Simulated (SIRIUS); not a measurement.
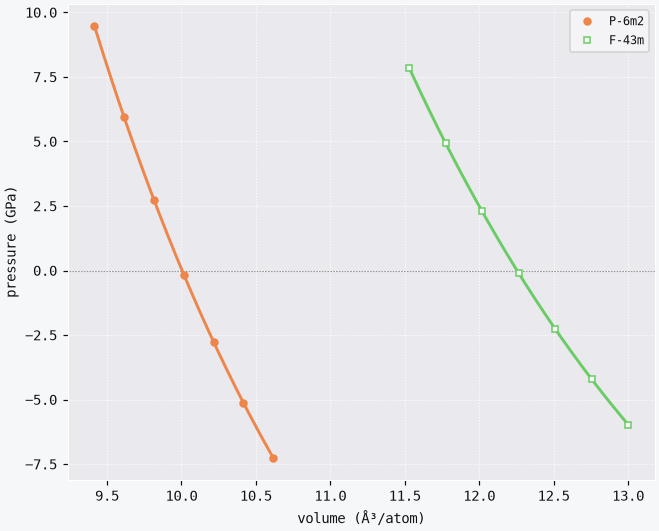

Computed with SIRIUS 7.10.0: plane-wave DFT, no spin polarisation; energies at scaled volumes of the given cell, shape and fractions fixed, counted from the fit's minimum, third-order Birch-Murnaghan fit. Level: PBE.

k mesh 10×10×10; occupations Fermi–Dirac; smearing width 0.05 eV; potentials dojo sr pbe 0.4.1 standard; wave cutoff 1152 eV; density cutoff 4606 eV.

Pressure against volume, with one curve for each structure, for MgO.

The fitted equilibrium volumes, smallest first, are P-6m2 10.008, F-43m 12.259 Å³/atom. The fitted bulk moduli, smallest first, are F-43m 113.8, P-6m2 137.9 GPa. For P-6m2, the pressure falls from 9.48 GPa at volume 9.41 Å³/atom to −7.26 GPa at 10.62 Å³/atom, and changes sign near 10.00 Å³/atom. For F-43m, the pressure falls from 7.86 GPa at volume 11.53 Å³/atom to −5.97 GPa at 13.00 Å³/atom, and changes sign near 12.25 Å³/atom.

Note: the atomic fractions, and in a volume scan the shape, are frozen while scaling, which makes layered, chain and framework solids too stiff.

Cost: of two timed runs behind this (PBE equation of state; inputs of 2 atoms), the shorter took 5 min of wall time and the longer 7.3 min, on one thread of Arm Neoverse N1 or Arm Neoverse V1. The hosts were shared with other jobs.
